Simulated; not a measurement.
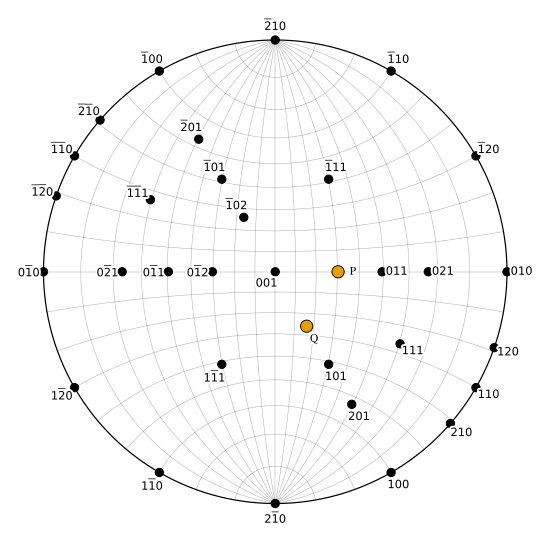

Crystal: YHSe, coordinates from a relaxation (final pressure about 20 GPa) with DFT LDA, scalar-relativistic, plane waves, PAW. Stereographic projection of plane normals (upper hemisphere) centred on (0 0 1). The drawing is computed from the coordinates (standard cell, symmetry found to 0.002 Å).

a = 3.578 Å, b = 3.578 Å, c = 3.629 Å, α = 90.00°, β = 90.00°, γ = 120.00°.

**Index the poles marked P, Q.**

P is (0 1 2), in four indices (0 1 −1 2), 30.4° from the centre; Q is (1 0 2), in four indices (1 0 −1 2), 30.4° from the centre.

**What is the angle between the normals of (1 1 0) and (1 −1 0), and what are their d_hkl = 1/|g|?**

90.0°; d = 1.789 Å and 3.099 Å.

The LDA cell relaxation behind this (3 atoms in its input) took 25 s of wall time on one thread (processor not recorded). The program was a development build.
